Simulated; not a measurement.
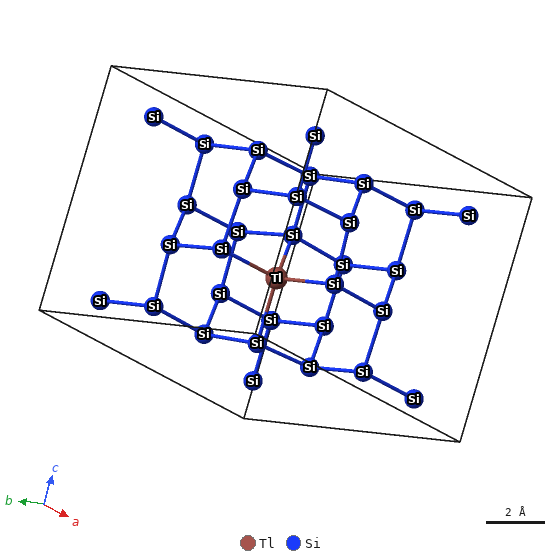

Ball-and-stick drawing of the structure, looking from a general direction. The box is the supercell; atoms on or close to its faces, edges and corners are drawn wherever they repeat. The host is Si, in a cell of 32 sites, and the cell carries a charge of -1.

> What kind of defect was put in?

Thallium on a silicon site (a substitutional impurity). It is bonded to four Si in a tetrahedral arrangement at about 2.5 Å.

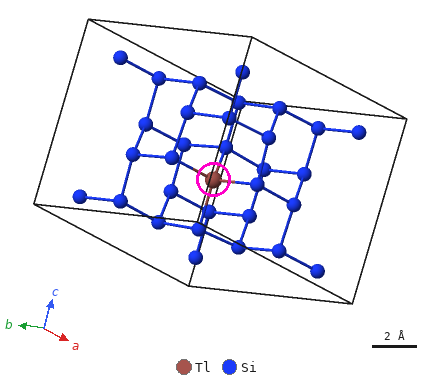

The same cell with a ring at the defect's site.

The atoms were relaxed in the host's cell with DFT PBEsol, scalar-relativistic, plane waves, PAW.

Time and hardware: the PBEsol relaxation behind this (32 atoms in its input) took 2.6 min of wall time on 4 threads of Intel Xeon at 2.7 GHz, with a peak memory of 1.9 GiB. The machine was shared with other jobs. The program was a development build.
